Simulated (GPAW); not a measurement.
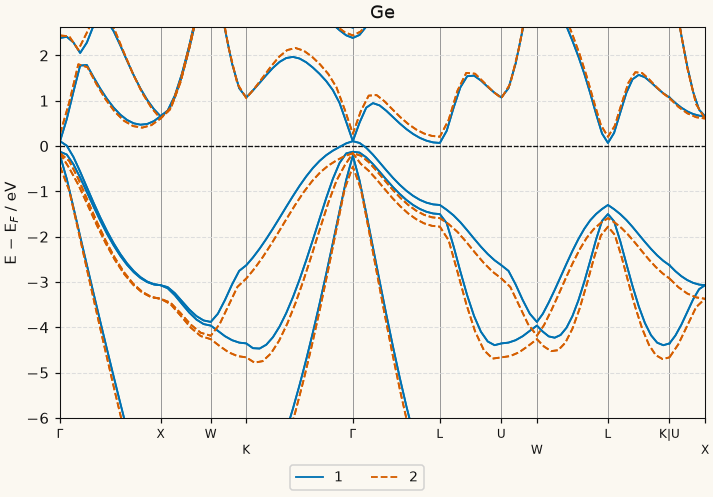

Band structures of diamond-type Ge, space group Fd-3m, 2 atoms in the primitive cell (cubic a = 5.658 Å), by two methods on the same cell. Each is counted from its own Fermi level.

**Which curve is which? The methods: M06-L+SOC, LDA+SOC.**

1 is LDA+SOC; 2 is M06-L+SOC. LDA+SOC gives a metal and M06-L+SOC gives a gap of 0.36 eV along the path.

Settings. LDA+SOC: the program's PAW data sets (release 1.2.1) made for this functional, spin-orbit coupling, no magnetisation, 8×8×8 k mesh, 600 eV cutoff, Fermi-Dirac smearing of 0.05 eV (GPAW 26.7.0). M06-L+SOC: GPAW PAW data sets (gpaw-data 1.2.1), spin-orbit coupling, no magnetisation, 8×8×8 k mesh, 600 eV cutoff, Fermi-Dirac smearing of 0.05 eV (GPAW).

Spin-orbit coupling was added after a scalar SCF, so levels and gaps hold it while energy, forces, pressure and moments don't. This program's spin-orbit splittings come out too wide for heavy elements. M06-L+SOC: the PAW data sets were made with another functional.

Wall-clock times with 2 atoms in the input: LDA band structure, 35 s on one thread of AMD EPYC 7R43 (Zen 3); M06-L band structure, 3 min on one thread of Arm Neoverse V1. This isn't a like-for-like benchmark. The hosts were shared with other jobs.
